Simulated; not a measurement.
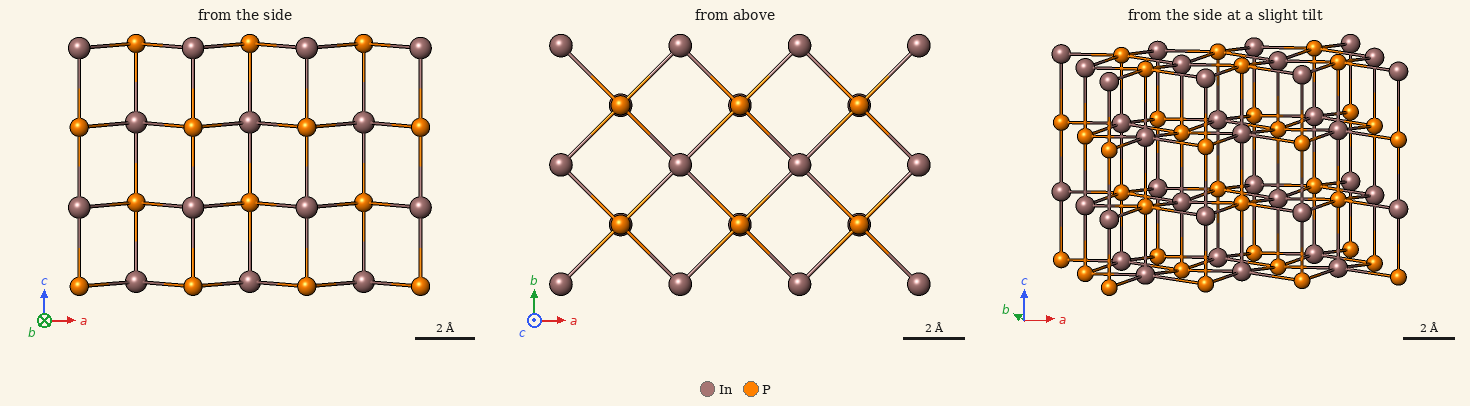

A ball-and-stick picture of a periodic slab, seen from the side, from above and from the side at a slight tilt. The surface normal points up in side views; the vacuum is left out. 3×2 cells are drawn in the plane, with atoms at the edges repeated.

The cell holds 4 In, 4 P. The slab was cut from bulk InP (Fm-3m).

How is each face terminated?

Answer. The top face ends in In and P, the bottom face in In and P. The two faces are alike.

What height do the atoms span?

Answer. About 8 Å from the lowest to the highest atom.

How are the atomic planes stacked?

Answer. Four planes: InP / InP / InP / InP.

Index the surface.

Answer. (1 0 0).

The calculation used DFT PBE, scalar-relativistic, plane waves, PAW, with E_cut = 420 eV, k-grid 9×9×1, Gaussian smearing of 0.1 eV, no spin polarisation.

Give the work function of each face.

Answer. 4.62 eV on both faces.

Its origin is a structure based on an entry of the Crystallography Open Database, from which, or from its relaxed cell, a slab was cut. The atoms were relaxed in a fixed cell with DFT PBE, scalar-relativistic, plane waves, PAW.

Cost: the PBE relaxation behind this (8 atoms in its input) took 2.4 min of wall time on one thread of AMD EPYC 7R43 (Zen 3), with a peak memory of 0.6 GiB. Command: `dft run input.yaml --threads 1 --pin off --max-ram 2560MiB --backend cpu --events-out ev --progress --plain --runs-dir out`. The host was shared, and the program was a development build.
